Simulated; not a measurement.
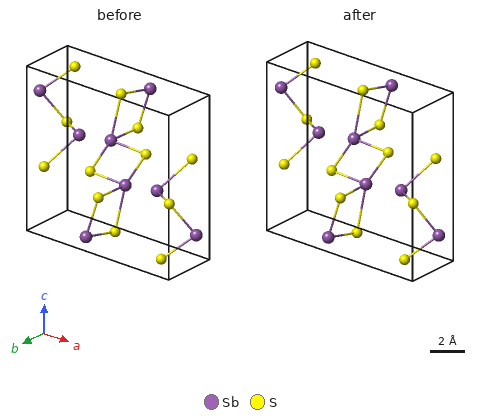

The structure of a crystal of Sb2S3 (built on the database structure type) before (left) and after (right) a relaxation, at one scale.

The picture is a ball-and-stick view of the cell of the calculation, seen from a free direction.

Method: DFT, r2SCAN+rVV10, plane waves, PAW.

The input:
```yaml
crystal:
  lattice:
    - [11.1774834106, 0.0, 0.0]
    - [0.0, 3.8445788696, 0.0]
    - [0.0, 0.0, 10.934472332]
  atoms:
    - { symbol: Sb, position: [0.8457027209, 0.75, 0.4656159244] }
    - { symbol: Sb, position: [0.1542972791, 0.25, 0.5343840756] }
    - { symbol: Sb, position: [0.6542972791, 0.25, 0.9656159244] }
    - { symbol: Sb, position: [0.3457027209, 0.75, 0.0343840756] }
    - { symbol: Sb, position: [0.978688479, 0.25, 0.1736684319] }
    - { symbol: Sb, position: [0.021311521, 0.75, 0.8263315681] }
    - { symbol: Sb, position: [0.521311521, 0.75, 0.6736684319] }
    - { symbol: Sb, position: [0.478688479, 0.25, 0.3263315681] }
    - { symbol: S, position: [0.8753146501, 0.75, 0.0585265947] }
    - { symbol: S, position: [0.1246853499, 0.25, 0.9414734053] }
    - { symbol: S, position: [0.6246853499, 0.25, 0.5585265947] }
    - { symbol: S, position: [0.3753146501, 0.75, 0.4414734053] }
    - { symbol: S, position: [0.0504208758, 0.75, 0.3731493143] }
    - { symbol: S, position: [0.9495791242, 0.25, 0.6268506857] }
    - { symbol: S, position: [0.4495791242, 0.25, 0.8731493143] }
    - { symbol: S, position: [0.5504208758, 0.75, 0.1268506857] }
    - { symbol: S, position: [0.2888350592, 0.25, 0.1937125974] }
    - { symbol: S, position: [0.7111649408, 0.75, 0.8062874026] }
    - { symbol: S, position: [0.2111649408, 0.75, 0.6937125974] }
    - { symbol: S, position: [0.7888350592, 0.25, 0.3062874026] }
kpoints:
  mp_grid: { grid: [2, 6, 2] }
hamiltonian:
  xc: r2scan
  dispersion: rvv10
scf:
  occupations: { method: fermi_dirac, width: 0.02 }
relax:
  f_tol: 0.005
  cell: {}
```

**What changed between the two?**

The largest moves relative to the cell, 0.086 Å, are those of Sb5, Sb6, Sb7 and Sb8. Sb8 goes along −a. Largest moves by element: Sb 0.086 Å, S 0.080 Å. The volume changes by +5.1 %, with a 11.177 → 11.474 Å (+2.7 %), b 3.845 → 3.842 Å (−0.1 %), c 10.934 → 11.206 Å (+2.5 %). Near-neighbour distances that change, for instance: Sb5–S10 3.018 → 3.158 Å, Sb5–S13 3.016 → 3.119 Å, Sb5–S20 2.570 → 2.527 Å, Sb1–S13 2.502 → 2.466 Å. Among the angles between lasting bonds that change: S10–Sb6–S19 84.6° → 87.4°. The space group stays Pnma (No. 62). Over 6 accepted moves (9 points after the start) the energy falls by 0.159 eV per cell of the calculation. The largest force component goes from 0.26 to 0.0032 eV/Å. The pressure goes from 0.52 to −0.01 GPa. The line search rejected the trial steps at points 1, 3 of the run, counted from 0. The SCF was repeated once at an unchanged geometry on a basis and grid sized afresh for the cell, which shifted the energy by 2.6 meV per cell of the calculation at most. The run took 73 s on 1 × NVIDIA H100 80GB HBM3 with 4 threads of AMD EPYC 7R13 Processor (Zen 3), on a shared host, peak memory 1.6 GiB.
